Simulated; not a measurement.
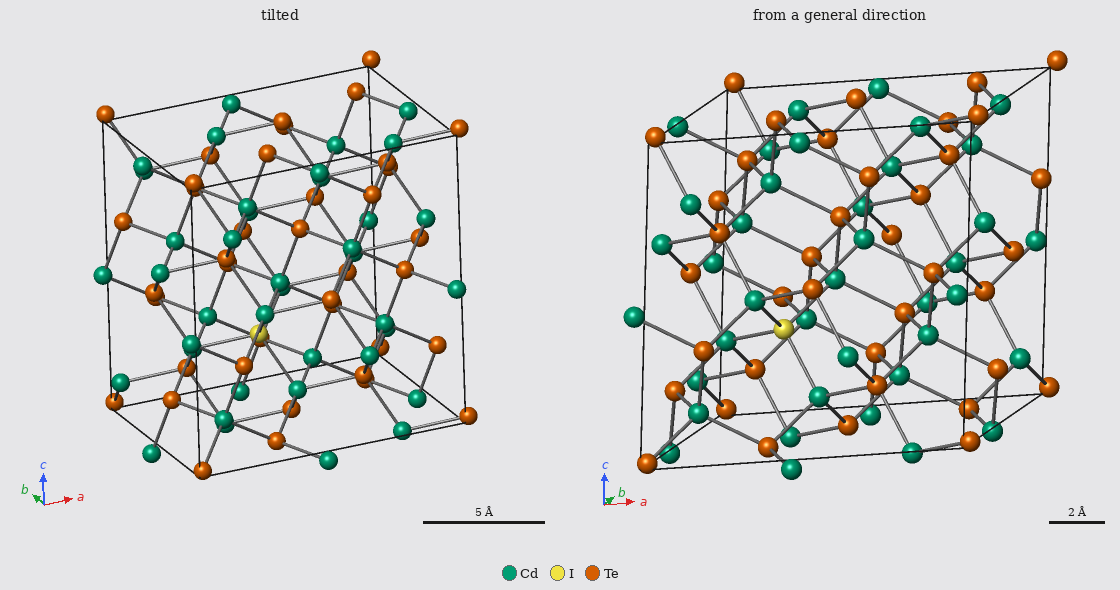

An orthographic ball-and-stick view of the structure, slightly off an axis and from a general direction. Thin lines show the supercell, with boundary atoms drawn in all their periodic places. The host is CdTe, in a cell of 48 sites, and the cell is neutral.

> What imperfection does the supercell contain?

Iodine on a tellurium site (a substitutional impurity). It is bonded to four Cd in a tetrahedral arrangement at about 2.9 Å.

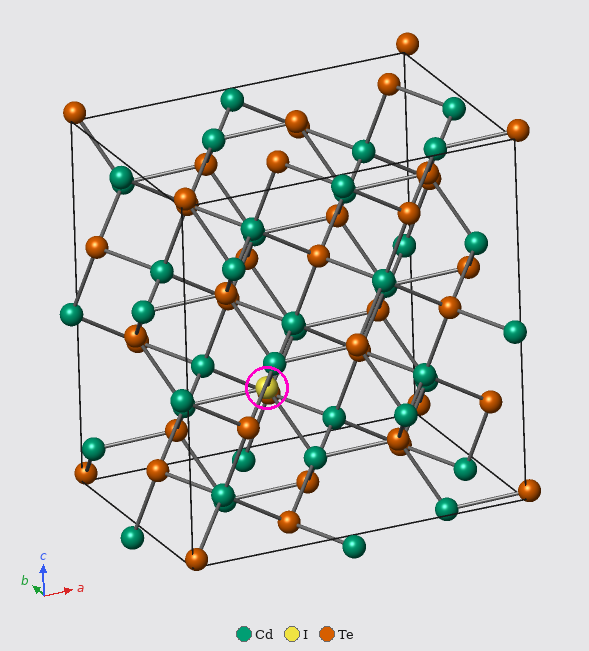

The same cell with a ring at the defect's site.

Starting structure: a structure listed in the Materials Project, repeated into a supercell with a point defect put in. Earlier steps of the study, as a rule a relaxation of our own, may have changed the cell and positions, so they can lie some per cent off the listed ones. It was set up as input for a calculation with the program.

The PBE relaxation behind this (48 atoms in its input) was stopped at its time limit after 23 min of wall time on 4 threads of Arm Neoverse V1, with a peak memory of 5.7 GiB. The machine was shared, so the time is rough. The program was a development build.
